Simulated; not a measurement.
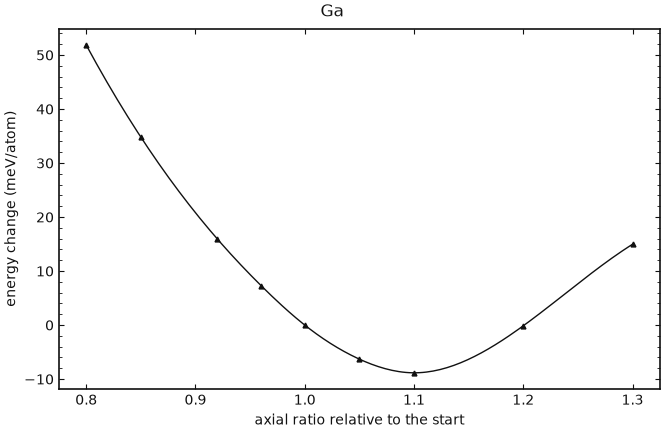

Calculation: deformation of a crystal at fixed volume, lengths along the axis scaled against those across it, fractional coordinates fixed, by plane-wave density functional theory with PAW datasets, free energies less that of the undisturbed cell; scalar-relativistic. Level: PBEsol, no spin polarisation.

wave cutoff 420 eV; k mesh 20×20×16; occupations Gaussian; smearing width 0.15 eV; k shift (0, 0, 0) (mesh steps); start as given; path axial; axis direction (0, 0, 1) (Cartesian unit vector).

Starting cell:
```xyz
2
Lattice="1.4500 -4.0650 0.0000 1.4500 4.0650 0.0000 0.0000 0.0000 3.1700" Properties=species:S:1:pos:R:3 pbc="T T T"
Ga    1.4500   -2.9837    0.7925
Ga    1.4500    2.9837    2.3775
```

Figure. Energy change against relative axial ratio for Ga, space group Cmcm (No. 63).

The energy change is 51.85 meV/atom at relative axial ratio 0.80 and 14.96 meV/atom at 1.30; the lowest computed point is at relative axial ratio 1.10 (−8.84 meV/atom), and no other minimum shows.

Note: reference crystal is not relaxed; the atomic fractions, and in a volume scan the shape, are frozen while scaling, which makes layered, chain and framework solids too stiff.

Cost: 9 of the runs behind this (PBEsol single point; inputs of 2 atoms) needed 27 to 47 s of wall time each (median 32 s), on one thread of Arm Neoverse V2. Launch command: `dft run input.yaml --threads 1 --pin off --max-ram 2560MiB --backend cpu --events-out ev --progress --plain --runs-dir out`. The hosts were shared, so the times are rough. The program was a development build.
